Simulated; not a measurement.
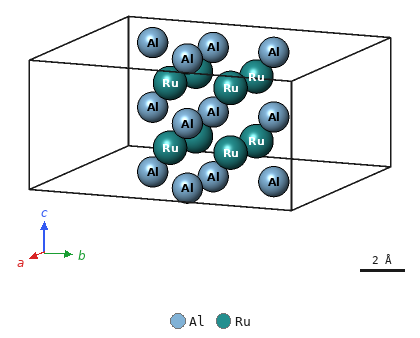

*The input geometry (spheres-only view of the 2 repeat of the cell, with the vacuum cut short, seen slightly off an axis). An atom can appear more than once, as a periodic image.*

# Geometry relaxation, with input and output: AlRu (part 1 of 3)

- system: AlRu (8 atoms in the cell)
- method: DFT PBE, scalar-relativistic, plane waves, PAW, no spin polarisation

The structure derives from an entry of the Crystallography Open Database. It belongs to a series of runs on one base structure; here: wire along [0 0 1], 8 atoms a period.

Input
```yaml
crystal:
  lattice:
    - [13.5, 0.0, 0.0]
    - [0.0, 15.3, 0.0]
    - [0.0, 0.0, 3.0040847247]
  atoms:
    - { symbol: Al, position: [0.4443688014, 0.3036545932, 0.0] }
    - { symbol: Al, position: [0.4443688014, 0.5, 0.0] }
    - { symbol: Al, position: [0.4443688014, 0.6963454068, 0.0] }
    - { symbol: Al, position: [0.6668935958, 0.5, 0.0] }
    - { symbol: Ru, position: [0.3331064042, 0.4018272966, 0.5] }
    - { symbol: Ru, position: [0.3331064042, 0.5981727034, 0.5] }
    - { symbol: Ru, position: [0.5556311986, 0.4018272966, 0.5] }
    - { symbol: Ru, position: [0.5556311986, 0.5981727034, 0.5] }
basis:
  ecutwfc: 420
kpoints:
  mp_grid: { grid: [1, 1, 18] }
hamiltonian:
  xc: pbe
scf:
  occupations: { method: gaussian, width: 0.05 }
output:
  forces: true
  stress: true
  eigenvalues: true
  populations: true
  write_density: true
  write_potential: true
  elf: true
  volumetric_format: npy
relax:
  adjacent_minimum: "off"
  f_tol: 0.02
  max_steps: 45
  cell: { fix: [a, b, alpha, beta, gamma], stress_tol: 0.03 }
```

Hardware: 4 threads of Intel Xeon @ 2.50GHz (Skylake/Cascade Lake), 32 GiB of memory available, shared host.

Launch command:
```bash
dft run input.yaml --threads 4 --pin off --max-ram 11264MiB --backend cpu --events-out ev --progress --plain --runs-dir out
```

Log
```
Engine: dft, x86_64-unknown-linux-gnu
Pseudopotentials: kind: paw
Pseudopotential: Al, paw, valence charge 3, recommended cutoff 420 eV (normal), Al.paw
Pseudopotential: Ru, paw, valence charge 16, recommended cutoff 420 eV (normal), Ru.paw
Functional definition: PBE
  parameter kappa = 0.804
  parameter beta = 0.06672455060314922
  exchange = pbe_x(kappa = kappa, mu = beta*pi^2/3)
  correlation = pbe_c(beta = beta)
Crystal: 8 atoms, lattice volume = 620.494 Å³
Basis set: ecut = 420 eV, 12053 PW (Γ), exchange–correlation on 192×216×48 points (8 copies of the dense FFT grid, shifted against one another)
Bands: 46, of which v1, the nominal top of the filled ones, is band 38 counted from 1 (37 counted from 0)
Symmetry: 4 space group operations
Space group: Pmm2 (ITA 25), of the structure as read, at distance tolerance 8.5e-5 Å
k-points: 10 of 18
Non-local potential: Al, projectors of the file, l = 0: 2, l = 1: 2, l = 2: 1
Non-local potential: Ru, projectors of the file, l = 0: 3, l = 1: 2, l = 2: 2, l = 3: 1
PAW form: soft (Blöchl's): semilocal exchange-correlation on the pseudo side does not see the compensation charge
PAW one-centre angular grid: Al, 110 points (default); XC on 64 Gauss nodes
PAW one-centre angular grid: Ru, 590 points (default); XC on 64 Gauss nodes
Initial density: superposition of atomic densities (neutral atoms: chi_scale 0, normalization atom), corrected by the library's trained network
Initial wavefunctions: pseudopotential atomic-orbital guess
Functional: x = pbe(κ = 0.804, μ = 0.2195149727645171), c = pbe(β = 0.06672455060314922)
SCF iter   1: F=—  HF=-25658.831254 eV  |F-HF|=—  |Δ(HF+E_count)|=         —  Δρ=7.84e-3  dr2=8.52e-1  ethr=1.77e-3  ⟨swp⟩=10.2  Hψ=2159  notcnv=0
preconditioner: auto → LDOS  [metal: Δε(μ)=0.039 eV  Ē_g=3.494 eV  σ=0.050 eV  W_gap=0.41  n_scr=64 (ndim 8)  ℏωp=9.9 eV  f_vac=0.666  D(μ)=12.75/eV (n_scr^D=64)  β→1.0]
SCF iter   2: F=—  HF=-25658.798976 eV  |F-HF|=—  |Δ(HF+E_count)|=   3.23e-2  Δρ=5.01e-3  dr2=2.05e-1  ethr=1.12e-3  ⟨swp⟩=2.3  Hψ=656  notcnv=0  defer=21
SCF iter   3: F=—  HF=-25658.781047 eV  |F-HF|=—  |Δ(HF+E_count)|=   1.79e-2  Δρ=1.58e-3  dr2=4.44e-2  ethr=2.70e-4  ⟨swp⟩=2.5  Hψ=669  notcnv=0  defer=21
SCF iter   4: F=—  HF=-25658.781361 eV  |F-HF|=—  |Δ(HF+E_count)|=   3.14e-4  Δρ=6.57e-4  dr2=8.42e-3  ethr=5.85e-5  ⟨swp⟩=1.3  Hψ=462  notcnv=0  defer=21
SCF iter   5: F=—  HF=-25658.781547 eV  |F-HF|=—  |Δ(HF+E_count)|=   1.86e-4  Δρ=2.07e-4  dr2=4.27e-4  ethr=1.11e-5  ⟨swp⟩=1.8  Hψ=478  notcnv=0  defer=21
SCF iter   6: F=—  HF=-25658.781715 eV  |F-HF|=—  |Δ(HF+E_count)|=   1.68e-4  Δρ=5.91e-5  dr2=2.29e-5  ethr=5.62e-7  ⟨swp⟩=2.1  Hψ=648  notcnv=0  defer=21
SCF iter   7: F=—  HF=-25658.781868 eV  |F-HF|=—  |Δ(HF+E_count)|=   1.53e-4  Δρ=1.89e-5  dr2=2.55e-6  ethr=3.02e-8  ⟨swp⟩=2.1  Hψ=660  notcnv=0  defer=21
SCF iter   8: F=—  HF=-25658.781872 eV  |F-HF|=—  |Δ(HF+E_count)|=   3.90e-6  Δρ=7.76e-6  dr2=2.29e-7  ethr=3.36e-9  ⟨swp⟩=2.1  Hψ=690  notcnv=0  defer=21
SCF iter   9: F=-25658.781873 eV  HF=-25658.781872 eV  |F-HF|=2.15e-8  |Δ(HF+E_count)|=   4.02e-7  Δρ=2.38e-6  dr2=4.85e-8  ethr=1.32e-10  ⟨swp⟩=18.6  Hψ=3866  notcnv=0
SCF 1 converged in 9 iterations: F = -25658.781873 eV  dr2 = 4.85e-8
  greatest PAW one-centre occupation: 0.999 electrons in one spin orbital (limit 2), on the Ru atom at site 5 (counted from 0), in its partial waves of l = 0
relax step   1: F+E_penalty+E_count = -25658.78187251 eV  Δ(F+E_penalty+E_count) = +0.000e0 eV  max|allowed force component| = 1.127e0 eV/Å  Δτ_max = 0.0000 Å  P = -2.747 GPa  Ω = 620.494 Å³  fix = [a, b, alpha, beta, gamma]  reactions: a -1.971, b -2.188 GPa  (9 SCF iters, dr2 threshold 1.00e-7 eV, accepted)
Crystal: 8 atoms, lattice volume = 589.843 Å³
Basis set: ecut = 420 eV, 11523 PW (Γ), exchange–correlation on 192×216×48 points (8 copies of the dense FFT grid, shifted against one another)
Initial density: handed on by an earlier stage of this run
Initial wavefunctions: those handed on with the density
SCF iter   1: F=—  HF=-25659.769271 eV  |F-HF|=—  |Δ(HF+E_count)|=         —  Δρ=1.40e-2  dr2=3.29e0  ethr=3.10e-3  ⟨swp⟩=11.6  Hψ=2076  notcnv=0
preconditioner: auto → LDOS  [metal: Δε(μ)=0.009 eV  Ē_g=4.108 eV  σ=0.050 eV  W_gap=0.10  n_scr=64 (ndim 8)  ℏωp=10.1 eV  f_vac=0.681  D(μ)=14.58/eV (n_scr^D=74)  β→1.0]
SCF iter   2: F=—  HF=-25659.633989 eV  |F-HF|=—  |Δ(HF+E_count)|=   1.35e-1  Δρ=8.89e-3  dr2=5.60e-1  ethr=3.10e-3  ⟨swp⟩=2.0  Hψ=788  notcnv=0  defer=25
SCF iter   3: F=—  HF=-25659.560181 eV  |F-HF|=—  |Δ(HF+E_count)|=   7.38e-2  Δρ=2.77e-3  dr2=1.52e-1  ethr=7.37e-4  ⟨swp⟩=2.2  Hψ=740  notcnv=0  defer=25
SCF iter   4: F=—  HF=-25659.554878 eV  |F-HF|=—  |Δ(HF+E_count)|=   5.30e-3  Δρ=1.04e-3  dr2=2.43e-2  ethr=1.99e-4  ⟨swp⟩=2.1  Hψ=685  notcnv=0  defer=24
SCF iter   5: F=—  HF=-25659.554461 eV  |F-HF|=—  |Δ(HF+E_count)|=   4.17e-4  Δρ=2.05e-4  dr2=7.72e-4  ethr=3.20e-5  ⟨swp⟩=1.9  Hψ=542  notcnv=0  defer=24
SCF iter   6: F=—  HF=-25659.554859 eV  |F-HF|=—  |Δ(HF+E_count)|=   3.98e-4  Δρ=8.34e-5  dr2=6.45e-5  ethr=1.02e-6  ⟨swp⟩=2.3  Hψ=716  notcnv=0  defer=24
SCF iter   7: F=—  HF=-25659.554872 eV  |F-HF|=—  |Δ(HF+E_count)|=   1.34e-5  Δρ=2.73e-5  dr2=1.14e-5  ethr=8.49e-8  ⟨swp⟩=2.6  Hψ=755  notcnv=0  defer=24
SCF iter   8: F=—  HF=-25659.554876 eV  |F-HF|=—  |Δ(HF+E_count)|=   3.84e-6  Δρ=1.19e-5  dr2=2.28e-6  ethr=1.49e-8  ⟨swp⟩=2.0  Hψ=613  notcnv=0  defer=24
SCF iter   9: F=-25659.554878 eV  HF=-25659.554878 eV  |F-HF|=1.95e-8  |Δ(HF+E_count)|=   2.06e-6  Δρ=5.34e-6  dr2=3.55e-7  ethr=1.05e-9  ⟨swp⟩=21.4  Hψ=4477  notcnv=0
SCF 2 converged in 9 iterations: F = -25659.554878 eV  dr2 = 3.55e-7
relax step   2: F+E_penalty+E_count = -25659.55487798 eV  Δ(F+E_penalty+E_count) = -7.730e-1 eV  max|allowed force component| = 5.164e-1 eV/Å  Δτ_max = 0.1417 Å  P = +0.258 GPa  Ω = 589.843 Å³  energy of the carried Pulay correction = +2.160e-3 eV  fix = [a, b, alpha, beta, gamma]  reactions: a +0.665, b +0.584 GPa  (9 SCF iters, dr2 threshold 8.00e-7 eV, accepted)
Crystal: 8 atoms, lattice volume = 572.783 Å³
Basis set: ecut = 420 eV, 11243 PW (Γ), exchange–correlation on 192×216×48 points (8 copies of the dense FFT grid, shifted against one another)
iter 1 solved again at ethr=5.61e-4 eV; its pass at ethr=3.10e-3 eV (dr2=4.27e-1 eV) is discarded
SCF iter   1: F=—  HF=-25659.710778 eV  |F-HF|=—  |Δ(HF+E_count)|=         —  Δρ=7.59e-3  dr2=4.28e-1  ethr=5.61e-4  ⟨swp⟩=1.2  Hψ=2627  notcnv=0
preconditioner: auto → LDOS  [metal: Δε(μ)=0.013 eV  Ē_g=3.999 eV  σ=0.050 eV  W_gap=0.14  n_scr=64 (ndim 8)  ℏωp=10.3 eV  f_vac=0.674  D(μ)=9.20/eV (n_scr^D=46)  β→1.0]
SCF iter   2: F=—  HF=-25659.715717 eV  |F-HF|=—  |Δ(HF+E_count)|=   4.94e-3  Δρ=6.40e-3  dr2=5.74e-1  ethr=5.61e-4  ⟨swp⟩=3.1  Hψ=800  notcnv=0
SCF iter   3: F=—  HF=-25659.661657 eV  |F-HF|=—  |Δ(HF+E_count)|=   5.41e-2  Δρ=1.21e-3  dr2=1.47e-2  ethr=5.61e-4  ⟨swp⟩=2.2  Hψ=730  notcnv=0  defer=25
SCF iter   4: F=—  HF=-25659.660412 eV  |F-HF|=—  |Δ(HF+E_count)|=   1.25e-3  Δρ=3.27e-4  dr2=1.19e-3  ethr=1.93e-5  ⟨swp⟩=2.6  Hψ=822  notcnv=0  defer=25
SCF iter   5: F=—  HF=-25659.660433 eV  |F-HF|=—  |Δ(HF+E_count)|=   2.11e-5  Δρ=1.51e-4  dr2=2.17e-4  ethr=1.56e-6  ⟨swp⟩=2.1  Hψ=650  notcnv=0  defer=25
SCF iter   6: F=—  HF=-25659.660729 eV  |F-HF|=—  |Δ(HF+E_count)|=   2.96e-4  Δρ=6.98e-5  dr2=6.38e-5  ethr=2.85e-7  ⟨swp⟩=2.3  Hψ=709  notcnv=0  defer=25
SCF iter   7: F=—  HF=-25659.660753 eV  |F-HF|=—  |Δ(HF+E_count)|=   2.44e-5  Δρ=2.18e-5  dr2=4.41e-6  ethr=8.39e-8  ⟨swp⟩=2.0  Hψ=648  notcnv=0  defer=25
SCF iter   8: F=—  HF=-25659.660759 eV  |F-HF|=—  |Δ(HF+E_count)|=   5.86e-6  Δρ=1.00e-5  dr2=9.77e-7  ethr=1.05e-9  ⟨swp⟩=20.9  Hψ=4619  notcnv=0
SCF iter   9: F=-25659.660760 eV  HF=-25659.660760 eV  |F-HF|=1.42e-7  |Δ(HF+E_count)|=   6.61e-7  Δρ=4.14e-6  dr2=1.38e-7  ethr=1.05e-9  ⟨swp⟩=13.2  Hψ=4098  notcnv=0
SCF 3 converged in 9 iterations: F = -25659.660760 eV  dr2 = 1.38e-7
relax step   3: F+E_penalty+E_count = -25659.66076005 eV  Δ(F+E_penalty+E_count) = -1.059e-1 eV  max|allowed force component| = 3.436e-1 eV/Å  Δτ_max = 0.0740 Å  P = +0.102 GPa  Ω = 572.783 Å³  energy of the carried Pulay correction = +3.410e-3 eV  fix = [a, b, alpha, beta, gamma]  reactions: a +0.150, b +0.054 GPa  (9 SCF iters, dr2 threshold 8.00e-7 eV, accepted)
Crystal: 8 atoms, lattice volume = 570.384 Å³
Basis set: ecut = 420 eV, 11195 PW (Γ), exchange–correlation on 192×216×48 points (8 copies of the dense FFT grid, shifted against one another)
iter 1 solved again at ethr=6.68e-5 eV; its pass at ethr=3.10e-3 eV (dr2=5.08e-2 eV) is discarded
SCF iter   1: F=—  HF=-25659.691859 eV  |F-HF|=—  |Δ(HF+E_count)|=         —  Δρ=2.69e-3  dr2=4.98e-2  ethr=6.68e-5  ⟨swp⟩=1.2  Hψ=2170  notcnv=0
preconditioner: auto → LDOS  [metal: Δε(μ)=0.047 eV  Ē_g=4.021 eV  σ=0.050 eV  W_gap=0.41  n_scr=64 (ndim 8)  ℏωp=10.3 eV  f_vac=0.673  D(μ)=9.17/eV (n_scr^D=46)  β→1.0]
SCF iter   2: F=—  HF=-25659.689024 eV  |F-HF|=—  |Δ(HF+E_count)|=   2.84e-3  Δρ=2.30e-3  dr2=4.10e-2  ethr=6.55e-5  ⟨swp⟩=2.6  Hψ=974  notcnv=0
SCF iter   3: F=—  HF=-25659.684677 eV  |F-HF|=—  |Δ(HF+E_count)|=   4.35e-3  Δρ=5.29e-4  dr2=3.20e-3  ethr=5.39e-5  ⟨swp⟩=2.0  Hψ=760  notcnv=0
SCF iter   4: F=—  HF=-25659.684291 eV  |F-HF|=—  |Δ(HF+E_count)|=   3.85e-4  Δρ=1.80e-4  dr2=4.66e-4  ethr=4.21e-6  ⟨swp⟩=2.0  Hψ=669  notcnv=0
SCF iter   5: F=—  HF=-25659.684531 eV  |F-HF|=—  |Δ(HF+E_count)|=   2.40e-4  Δρ=7.12e-5  dr2=7.15e-5  ethr=6.14e-7  ⟨swp⟩=2.0  Hψ=653  notcnv=0
SCF iter   6: F=—  HF=-25659.684530 eV  |F-HF|=—  |Δ(HF+E_count)|=   1.09e-6  Δρ=3.53e-5  dr2=1.67e-5  ethr=9.41e-8  ⟨swp⟩=2.0  Hψ=656  notcnv=0
SCF iter   7: F=-25659.684533 eV  HF=-25659.684533 eV  |F-HF|=2.67e-7  |Δ(HF+E_count)|=   2.41e-6  Δρ=9.39e-6  dr2=7.09e-7  ethr=1.05e-9  ⟨swp⟩=14.5  Hψ=4628  notcnv=0
SCF 4 converged in 7 iterations: F = -25659.684533 eV  dr2 = 7.09e-7
  greatest PAW one-centre occupation: 0.999 electrons in one spin orbital (limit 2), on the Ru atom at site 4 (counted from 0), in its partial waves of l = 0
relax step   4: F+E_penalty+E_count = -25659.68453289 eV  Δ(F+E_penalty+E_count) = -2.377e-2 eV  max|allowed force component| = 1.462e-1 eV/Å  Δτ_max = 0.0362 Å  P = +0.007 GPa  Ω = 570.384 Å³  energy of the carried Pulay correction = +3.589e-3 eV  fix = [a, b, alpha, beta, gamma]  reactions: a -0.004, b -0.058 GPa  (7 SCF iters, dr2 threshold 8.00e-7 eV, accepted)
Crystal: 8 atoms, lattice volume = 570.939 Å³
Basis set: ecut = 420 eV, 11219 PW (Γ), exchange–correlation on 192×216×48 points (8 copies of the dense FFT grid, shifted against one another)
iter 1 solved again at ethr=1.38e-4 eV; its pass at ethr=3.10e-3 eV (dr2=1.05e-1 eV) is discarded
SCF iter   1: F=—  HF=-25659.693607 eV  |F-HF|=—  |Δ(HF+E_count)|=         —  Δρ=3.51e-3  dr2=1.02e-1  ethr=1.38e-4  ⟨swp⟩=1.2  Hψ=1844  notcnv=0
preconditioner: auto → LDOS  [metal: Δε(μ)=0.035 eV  Ē_g=4.050 eV  σ=0.050 eV  W_gap=0.37  n_scr=64 (ndim 8)  ℏωp=10.3 eV  f_vac=0.673  D(μ)=9.57/eV (n_scr^D=50)  β→1.0]
SCF iter   2: F=—  HF=-25659.688811 eV  |F-HF|=—  |Δ(HF+E_count)|=   4.80e-3  Δρ=1.54e-3  dr2=2.15e-2  ethr=1.34e-4  ⟨swp⟩=2.1  Hψ=761  notcnv=0
SCF iter   3: F=—  HF=-25659.688194 eV  |F-HF|=—  |Δ(HF+E_count)|=   6.18e-4  Δρ=7.43e-4  dr2=1.25e-2  ethr=2.83e-5  ⟨swp⟩=2.9  Hψ=1042  notcnv=0
SCF iter   4: F=—  HF=-25659.686785 eV  |F-HF|=—  |Δ(HF+E_count)|=   1.41e-3  Δρ=4.34e-4  dr2=2.65e-3  ethr=1.65e-5  ⟨swp⟩=2.3  Hψ=641  notcnv=0
SCF iter   5: F=—  HF=-25659.686589 eV  |F-HF|=—  |Δ(HF+E_count)|=   1.96e-4  Δρ=1.39e-4  dr2=3.56e-4  ethr=3.49e-6  ⟨swp⟩=1.5  Hψ=505  notcnv=0
SCF iter   6: F=—  HF=-25659.686981 eV  |F-HF|=—  |Δ(HF+E_count)|=   3.92e-4  Δρ=4.40e-5  dr2=2.07e-5  ethr=4.69e-7  ⟨swp⟩=2.1  Hψ=661  notcnv=0
SCF iter   7: F=—  HF=-25659.686987 eV  |F-HF|=—  |Δ(HF+E_count)|=   5.98e-6  Δρ=1.16e-5  dr2=1.27e-6  ethr=2.72e-8  ⟨swp⟩=2.0  Hψ=662  notcnv=0
SCF iter   8: F=-25659.686987 eV  HF=-25659.686987 eV  |F-HF|=1.58e-7  |Δ(HF+E_count)|=   3.13e-7  Δρ=4.13e-6  dr2=5.80e-8  ethr=1.05e-9  ⟨swp⟩=15.6  Hψ=4289  notcnv=0
SCF 5 converged in 8 iterations: F = -25659.686987 eV  dr2 = 5.80e-8
relax step   5: F+E_penalty+E_count = -25659.68698719 eV  Δ(F+E_penalty+E_count) = -2.454e-3 eV  max|allowed force component| = 1.681e-1 eV/Å  Δτ_max = 0.0482 Å  P = +0.028 GPa  Ω = 570.939 Å³  energy of the carried Pulay correction = +3.548e-3 eV  fix = [a, b, alpha, beta, gamma]  reactions: a -0.034, b +0.104 GPa  (8 SCF iters, dr2 threshold 8.00e-7 eV, accepted)
Crystal: 8 atoms, lattice volume = 571.215 Å³
iter 1 solved again at ethr=5.08e-6 eV; its pass at ethr=3.10e-3 eV (dr2=3.86e-3 eV) is discarded
```

The PBE cell relaxation behind this (8 atoms in its input) needed 1.9 min of wall time on 4 threads of Intel Xeon Platinum 8175M (Skylake/Cascade Lake). The machine was shared, and the program was a development build.
